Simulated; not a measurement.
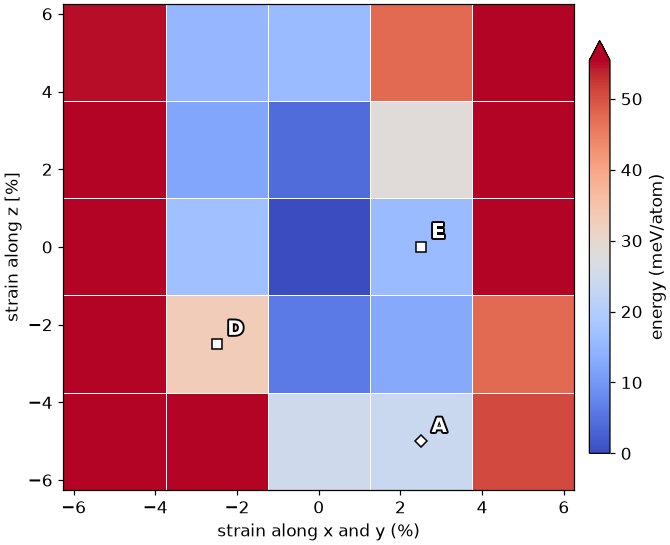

Si (I4_1/amd, No. 141; 2 atoms in the cell). The cell is strained homogeneously, by one strain along x and y and another along z, with fractional coordinates fixed (x along [1 0 0], z along [0 0 1] of the conventional cell). The first coordinate is: strain along x and y; the second: strain along z. The scan uses a 5 × 5 grid. Points are written as (first, second). Energies: meV/atom, counted from the lowest grid point. All numbers below come from DFT LDA, scalar-relativistic, plane waves, PAW. Settings: cutoff 420 eV, k-mesh 26×26×26, gaussian smearing 0.15 eV, no spin polarisation.

The picture shows one coloured cell a grid point, one colour for all values above the top of the scale, lettered points.

**Is D the lowest point of the computed grid?**

No. D lies 33 meV/atom above the lowest grid point, which is at (0.0 %, 0.0 %).

**What kind of point is each of D, E: minimum, saddle, maximum or slope?**

D: on a slope; E: on a slope. (In these two coordinates alone; a stationary point may lie a little off the grid point.)

**Rank the lettered points by energy, lowest first.**

E (16 meV/atom), A (24 meV/atom), D (33 meV/atom).
